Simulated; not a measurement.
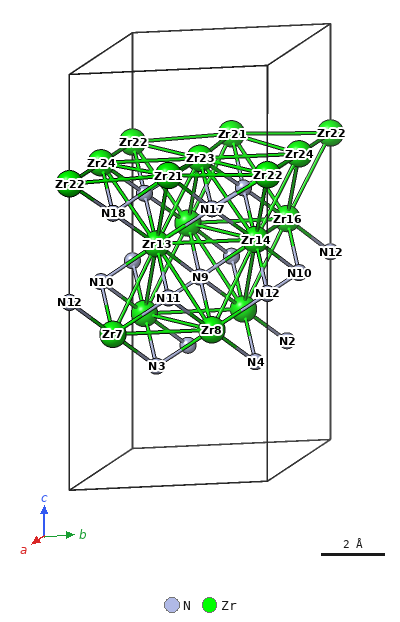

*The structure (ball-and-stick view of the cell of the calculation, with the vacuum cut short, seen slightly off an axis; atoms are numbered from 1 in the order of the input). An atom can appear more than once, as a periodic image.*

Near neighbours in the periodic cell (some may lie outside the picture): N has 3 Zr at 2.30 Å; Zr has 6 N at 2.30 Å and 9 Zr at 3.25 to 3.28 Å; N has 6 Zr at 2.26 to 2.32 Å; Zr has 6 N at 2.26 to 2.32 Å and 12 Zr at 3.15 to 3.28 Å; Zr has 3 N at 2.26 to 2.32 Å and 9 Zr at 3.15 to 3.26 Å.

# Single-point calculation of ZrN (part 1 of 2)

The run: single-point calculation of ZrN (slab, 24 atoms in the cell). Method and program: DFT PBE, scalar-relativistic, plane waves, PAW, no spin polarisation.

The structure derives from an entry of the Crystallography Open Database. It belongs to a series of runs on one base structure; here: the slab at its places in the relaxed adsorbed structure. Figures and captions count atoms from 1; the log counts them from 0 in places.

## The program's output
```
Engine: dft, x86_64-unknown-linux-gnu
Pseudopotentials: kind: paw
Pseudopotential: N, paw, valence charge 5, recommended cutoff 420 eV (normal), N.paw
Pseudopotential: Zr, paw, valence charge 12, recommended cutoff 420 eV (normal), Zr.paw
Functional definition: PBE
  parameter kappa = 0.804
  parameter beta = 0.06672455060314922
  exchange = pbe_x(kappa = kappa, mu = beta*pi^2/3)
  correlation = pbe_c(beta = beta)
Crystal: 24 atoms, lattice volume = 983.281 Å³
Basis set: ecut = 420 eV, 19241 PW (Γ), exchange–correlation on 90×90×360 points (8 copies of the dense FFT grid, shifted against one another)
Bands: 126, of which v1, the nominal top of the filled ones, is band 102 counted from 1 (101 counted from 0)
Symmetry: 1 space group operations
Space group: P1 (ITA 1), of the structure as read, at distance tolerance 9.9e-5 Å
k-points: 10 of 16 (time reversal used)
Non-local potential: N, projectors of the file, l = 0: 2, l = 1: 2, l = 2: 1
Non-local potential: Zr, projectors of the file, l = 0: 3, l = 1: 2, l = 2: 2, l = 3: 2
PAW form: soft (Blöchl's): semilocal exchange-correlation on the pseudo side does not see the compensation charge
PAW one-centre angular grid: N, 110 points (default); XC on 64 Gauss nodes
PAW one-centre angular grid: Zr, 590 points (default); XC on 64 Gauss nodes
Initial density: superposition of atomic densities (neutral atoms: chi_scale 0, normalization atom), corrected by the library's trained network
Initial wavefunctions: pseudopotential atomic-orbital guess
Functional: x = pbe(κ = 0.804, μ = 0.2195149727645171), c = pbe(β = 0.06672455060314922)
SCF iter   1: F=—  HF=-54837.006606 eV  |F-HF|=—  |Δ(HF+E_count)|=         —  Δρ=1.43e-2  dr2=3.33e1  ethr=1.77e-3  p=0.539 e·Å  D=9.91e-2 V/Å  ΔV_dip=-2.67 eV  dr2_dipole=1.37e1  V_vac-E_F(+/−)=5.12/7.79 eV  ⟨swp⟩=7.6  Hψ=6049  notcnv=0  defer=6
efield: sawtooth ramp at fractional position 0.9017 (placed from the atoms, in the widest stretch of the axis that holds none; the zero of the levels goes with the place), width 0.0400; the density the first Hamiltonian is built on has a dipole p = 0.539 e·Å; the dipole correction subtracts the counter field D = 9.91e-2 V/Å, which shifts the + side's vacuum level by -2.67 eV against the − side's; the planar-averaged density in the ramp window peaks in size at 3.8e-6 e/Å³
preconditioner: auto → LDOS  [metal: Δε(μ)=0.023 eV  Ē_g=7.651 eV  σ=0.100 eV  W_gap=0.13  n_scr=148 (ndim 8)  ℏωp=12.3 eV  f_vac=0.619  D(μ)=8.39/eV (n_scr^D=40)  β→1.0]
SCF iter   2: F=—  HF=-54847.992831 eV  |F-HF|=—  |Δ(HF+E_count)|=    1.10e1  Δρ=7.42e-2  dr2=8.89e2  ethr=1.77e-3  p=1.194 e·Å  D=2.20e-1 V/Å  ΔV_dip=-5.91 eV  dr2_dipole=3.30e2  V_vac-E_F(+/−)=2.99/8.90 eV  ⟨swp⟩=3.3  Hψ=2326  notcnv=0  defer=140  recentre
SCF iter   3: F=—  HF=-54836.400609 eV  |F-HF|=—  |Δ(HF+E_count)|=    1.16e1  Δρ=1.03e-2  dr2=1.94e1  ethr=1.77e-3  p=0.632 e·Å  D=1.16e-1 V/Å  ΔV_dip=-3.13 eV  dr2_dipole=7.78e0  V_vac-E_F(+/−)=4.90/8.03 eV  ⟨swp⟩=2.4  Hψ=2188  notcnv=0  defer=18
SCF iter   4: F=—  HF=-54835.958186 eV  |F-HF|=—  |Δ(HF+E_count)|=   4.42e-1  Δρ=3.41e-3  dr2=8.83e-1  ethr=1.77e-3  p=0.741 e·Å  D=1.36e-1 V/Å  ΔV_dip=-3.67 eV  dr2_dipole=3.13e-1  V_vac-E_F(+/−)=4.56/8.23 eV  ⟨swp⟩=1.3  Hψ=1480  notcnv=0  defer=88
SCF iter   5: F=—  HF=-54835.929096 eV  |F-HF|=—  |Δ(HF+E_count)|=   2.91e-2  Δρ=2.42e-3  dr2=8.11e-1  ethr=4.33e-4  p=0.774 e·Å  D=1.42e-1 V/Å  ΔV_dip=-3.83 eV  dr2_dipole=3.11e-1  V_vac-E_F(+/−)=4.45/8.28 eV  ⟨swp⟩=2.0  Hψ=1578  notcnv=0  defer=118
SCF iter   6: F=—  HF=-54835.940508 eV  |F-HF|=—  |Δ(HF+E_count)|=   1.14e-2  Δρ=3.09e-3  dr2=1.76e0  ethr=3.97e-4  p=0.749 e·Å  D=1.38e-1 V/Å  ΔV_dip=-3.71 eV  dr2_dipole=6.99e-1  V_vac-E_F(+/−)=4.49/8.20 eV  ⟨swp⟩=1.6  Hψ=1258  notcnv=0  defer=118
SCF iter   7: F=—  HF=-54835.936227 eV  |F-HF|=—  |Δ(HF+E_count)|=   4.28e-3  Δρ=2.79e-3  dr2=1.39e0  ethr=3.97e-4  p=0.755 e·Å  D=1.39e-1 V/Å  ΔV_dip=-3.73 eV  dr2_dipole=5.57e-1  V_vac-E_F(+/−)=4.46/8.20 eV  ⟨swp⟩=1.8  Hψ=1161  notcnv=0  defer=118
SCF iter   8: F=—  HF=-54835.921175 eV  |F-HF|=—  |Δ(HF+E_count)|=   1.51e-2  Δρ=1.83e-4  dr2=6.26e-3  ethr=3.97e-4  p=0.775 e·Å  D=1.43e-1 V/Å  ΔV_dip=-3.83 eV  dr2_dipole=2.06e-3  V_vac-E_F(+/−)=4.39/8.23 eV  ⟨swp⟩=2.0  Hψ=1386  notcnv=0  defer=118
SCF iter   9: F=—  HF=-54835.920114 eV  |F-HF|=—  |Δ(HF+E_count)|=   1.06e-3  Δρ=1.42e-4  dr2=3.37e-3  ethr=3.07e-6  p=0.775 e·Å  D=1.43e-1 V/Å  ΔV_dip=-3.84 eV  dr2_dipole=1.41e-3  V_vac-E_F(+/−)=4.40/8.23 eV  ⟨swp⟩=2.0  Hψ=2017  notcnv=0  defer=127
SCF iter  10: F=—  HF=-54835.920089 eV  |F-HF|=—  |Δ(HF+E_count)|=   2.51e-5  Δρ=2.59e-5  dr2=3.95e-5  ethr=1.65e-6  p=0.777 e·Å  D=1.43e-1 V/Å  ΔV_dip=-3.84 eV  dr2_dipole=1.43e-7  V_vac-E_F(+/−)=4.39/8.23 eV  ⟨swp⟩=1.1  Hψ=1163  notcnv=0  defer=127
SCF iter  11: F=—  HF=-54835.919479 eV  |F-HF|=—  |Δ(HF+E_count)|=   6.10e-4  Δρ=1.78e-5  dr2=2.92e-5  ethr=1.93e-8  p=0.777 e·Å  D=1.43e-1 V/Å  ΔV_dip=-3.85 eV  dr2_dipole=6.55e-6  V_vac-E_F(+/−)=4.39/8.23 eV  ⟨swp⟩=2.4  Hψ=1359  notcnv=0  defer=127
SCF iter  12: F=—  HF=-54835.919481 eV  |F-HF|=—  |Δ(HF+E_count)|=   1.67e-6  Δρ=5.93e-6  dr2=2.45e-6  ethr=1.43e-8  p=0.778 e·Å  D=1.43e-1 V/Å  ΔV_dip=-3.85 eV  dr2_dipole=3.79e-7  V_vac-E_F(+/−)=4.38/8.23 eV  ⟨swp⟩=1.7  Hψ=1113  notcnv=0  defer=127
SCF iter  13: F=—  HF=-54835.919481 eV  |F-HF|=—  |Δ(HF+E_count)|=   6.26e-7  Δρ=3.41e-6  dr2=3.90e-7  ethr=1.20e-9  p=0.778 e·Å  D=1.43e-1 V/Å  ΔV_dip=-3.85 eV  dr2_dipole=4.16e-9  V_vac-E_F(+/−)=4.38/8.23 eV  ⟨swp⟩=2.0  Hψ=1812  notcnv=0  defer=127
SCF iter  14: F=-54835.919481 eV  HF=-54835.919481 eV  |F-HF|=7.79e-9  |Δ(HF+E_count)|=   2.68e-8  Δρ=1.57e-6  dr2=8.92e-8  ethr=4.90e-11  p=0.778 e·Å  D=1.43e-1 V/Å  ΔV_dip=-3.85 eV  dr2_dipole=2.89e-11  V_vac-E_F(+/−)=4.38/8.23 eV  ⟨swp⟩=20.7  Hψ=6826  notcnv=0
SCF 1 converged in 14 iterations: F = -54835.919481 eV  dr2 = 8.92e-8
  greatest PAW one-centre occupation: 0.996 electrons in one spin orbital (limit 2), on the Zr atom at site 23 (counted from 0), in its partial waves of l = 0
```

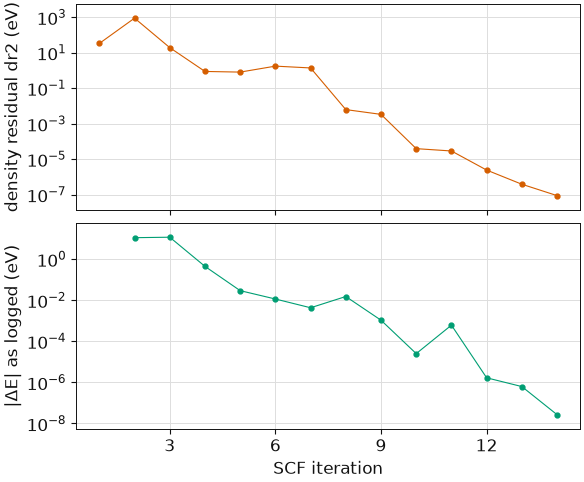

*Convergence of the self-consistent field: density residual dr2 and size of the energy change against the SCF iteration.*

The residual falls unevenly and jumps up by a factor of two or more 2 times on the way down.

```
SCF converged after 14 iterations
Free energy (F): -54835.919481 eV
Harris-Foulkes:  -54835.919481 eV  (|F-HF|=7.79e-9)
Internal energy: -54835.790056 eV  (E = F + TS)
E sigma→0 (E₀):  -54835.854769 eV
Entropy (-TS):   -0.129425 eV (-5.393 meV/atom)
Fermi energy:    0.542097 eV
Dipole field:    D = 0.143184 V/Å  (p = 0.778058 e·Å, saw-weighted, corrected)
Work function:   Φ+ = 4.3836 eV   Φ− = 8.2340 eV
Levels:          The Fermi level and band energies are counted from a zero that moves with the ramp; work functions are not
--- Per-component energies (eV) ---
  E_band       = -3589.871137
  E_kinetic    = 5549.271848
  E_local      = -238271.013687  (includes V_loc(G=0)·N_el)
  E_nonlocal   = 1486.473252
  E_hartree    = 116021.466739
  E_xc         = -2665.869756
  E_vxc        = -3214.121095  (∫ρ·V_xc dr)
  E_paw        = -36961.692161  (= ΣΔE_a)
  E_vpaw       = -1176.196464  (= ΣTr[D̂ρ^β])
  E_aug_tail   = 0.001352  (compensation charges beyond the density's cutoff)
  E_efield     = 0.055703  (sawtooth field / dipole correction)
  E_vefield    = -7.136215  (∫n·V_field dr)
  E_ewald      = 100005.516653
  E_smearing   = -0.129425  (= −TS)
  E_closure    = -0.000000  (closes the sum)
  Σ components = -54835.919481   (vs F -54835.919481, Δ=0.00e0)
--- Forces (eV/Å), atoms counted from 1 ---
  atom   1  N      0.00309062    -0.00194273     4.64542253
  atom   2  N     -0.00005363     0.00352226     4.64537221
  atom   3  N     -0.00320213    -0.00192701     4.64545323
  atom   4  N     -0.00005161    -0.00010150     4.64662321
  atom   5  Zr     0.00016668     0.00018413    -5.99077887
  atom   6  Zr    -0.01071103    -0.00619676    -5.96018976
  atom   7  Zr    -0.00000242     0.01261979    -5.96054746
  atom   8  Zr     0.01089710    -0.00647115    -5.96033694
  atom   9  N     -0.00003570     0.00964913     1.31740761
  atom  10  N      0.00927619    -0.00651799     1.31756822
  atom  11  N     -0.00043211    -0.00138443     1.32219093
  atom  12  N     -0.00967970    -0.00664748     1.31766123
  atom  13  Zr     0.14165490     0.08398666    -0.01079520
  atom  14  Zr    -0.00064599    -0.00038466    -0.11116347
  atom  15  Zr    -0.14245699     0.08302859    -0.01119120
  atom  16  Zr    -0.00001279    -0.16496461    -0.01083157
  atom  17  N      0.08339349    -0.04903700     0.00071684
  atom  18  N     -0.00077790     0.09724771     0.00258609
  atom  19  N     -0.08480950    -0.04951710     0.00294717
  atom  20  N      0.00108330     0.00160667     0.14398581
  atom  21  Zr     0.00044272     0.00169433    -0.89529769
  atom  22  Zr    -0.06702519    -0.03966819     0.29773025
  atom  23  Zr     0.00162817     0.08103253     0.30279530
  atom  24  Zr     0.06826390    -0.03981260     0.30249012
  max |Σ_I F_I| component: 1.81e-4 eV/Å
--- Band table (eV; the first three rows and the last of 10) ---
  k-point 0: bands = ["-48.7890", "-48.7302", "-48.6814", "-48.6690", "-48.6689", "-48.5988", "-48.5518", "-48.5514", "-47.5956", "-47.5076", "-47.5072", "-47.5072", "-27.4431", "-27.4430", "-27.4364", "-27.3588", "-27.1590", "-27.1589", "-27.1521", "-26.8780", "-26.8300", "-26.8299", "-26.7285", "-26.7186", "-26.7185", "-26.7174", "-26.6575", "-26.6405", "-26.6401", "-26.5151", "-26.5150", "-26.4837", "-26.4836", "-26.4356", "-26.3216", "-26.3216", "-26.0851", "-26.0850", "-26.0849", "-25.7382", "-25.5827", "-25.5823", "-25.5823", "-25.4729", "-25.4729", "-25.4725", "-25.3044", "-25.3043", "-14.9568", "-14.6088", "-14.5635", "-14.5633", "-13.7732", "-13.5739", "-13.5739", "-13.5675", "-10.9722", "-10.6041", "-10.6041", "-10.6028", "-6.1155", "-6.0794", "-6.0792", "-6.0603", "-4.5045", "-4.5044", "-4.5003", "-4.4934", "-4.4928", "-4.4300", "-4.3894", "-4.3888", "-4.3782", "-4.3491", "-4.3489", "-3.8307", "-3.4917", "-3.4916", "-3.4775", "-3.0451", "-3.0336", "-3.0335", "-2.8926", "-2.8925", "-2.0891", "-2.0889", "-2.0668", "-0.7925", "-0.7225", "-0.7218", "-0.7217", "-0.1397", "-0.0128", "-0.0088", "-0.0088", "0.3613", "0.3614", "0.4472", "0.4495", "0.4495", "0.7727", "0.8448", "0.8449", "0.8701", "1.0688", "1.0692", "1.4319", "1.4324", "1.4480", "1.9815", "2.5275", "2.5276", "2.6590", "2.6600", "2.7832", "3.2423", "3.2430", "3.4280", "3.5129", "3.5129", "3.7092", "3.7896", "3.7898", "3.8163", "4.0112", "4.0117"]
```

The PBE single point behind this (24 atoms in its input) needed 20 s on 4 threads of Intel Xeon 6975P-C (Granite Rapids), with a peak memory of 2.7 GiB. Launch command: `dft run input.yaml --threads 4 --pin off --max-ram 10240MiB --backend cpu --events-out ev --progress --plain --runs-dir out`. The host was shared, and the program was a development build.
